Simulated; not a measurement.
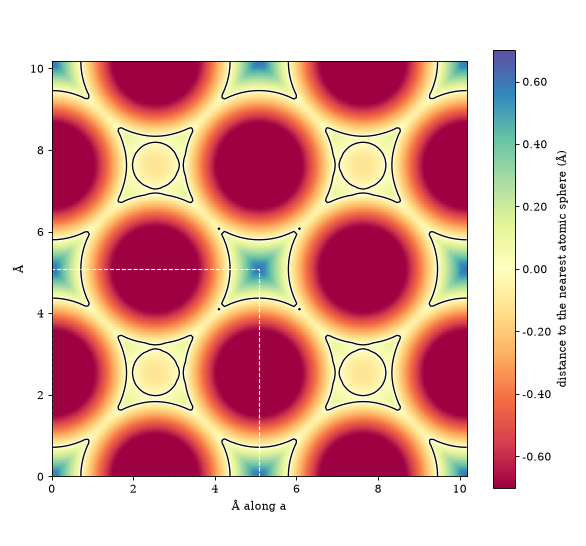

Map of the distance to the nearest atomic sphere in Sr3AsN in space group Pm-3m, computed on the section z = 0.368 (parallel to a and b; the dashed line is one cell). The black line marks the spheres' surfaces; positive values are empty space; unlabelled circles belong to atoms above or below the section.

The atoms' radii are covalent radii (Cordero): Sr 1.95 Å, As 1.19 Å, N 0.71 Å.

The cell is taken from coordinates from a relaxation with the program, DFT r2SCAN, scalar-relativistic, plane waves, PAW.

```
CELL_PARAMETERS angstrom
5.08644 0.00000 0.00000
0.00000 5.08644 0.00000
0.00000 0.00000 5.08644
ATOMIC_POSITIONS crystal
Sr 0.00000 0.50000 0.50000
Sr 0.50000 0.00000 0.50000
Sr 0.50000 0.50000 0.00000
As 0.00000 0.00000 0.00000
N 0.50000 0.50000 0.50000
```

Where is the largest hole in this section, and how large is it?

Answer. At 0.000, 0.000, 0.368 (fractional), where the distance reaches 0.68 Å; it is enclosed by 4 Sr + 1 As in a square pyramidal arrangement. It is the largest hole of the crystal.

How much of the crystal lies outside the spheres?

Answer. About 25 % of the cell's volume, and 15 % of this section's area.

What can pass through?

Answer. The largest sphere that fits anywhere has a diameter of 1.36 Å; the largest that can travel through the crystal, about 0.8 Å.

Time and hardware: the r2SCAN cell relaxation behind this (5 atoms in its input) took 17 s of wall time on one thread (processor not recorded). The program was a development build.
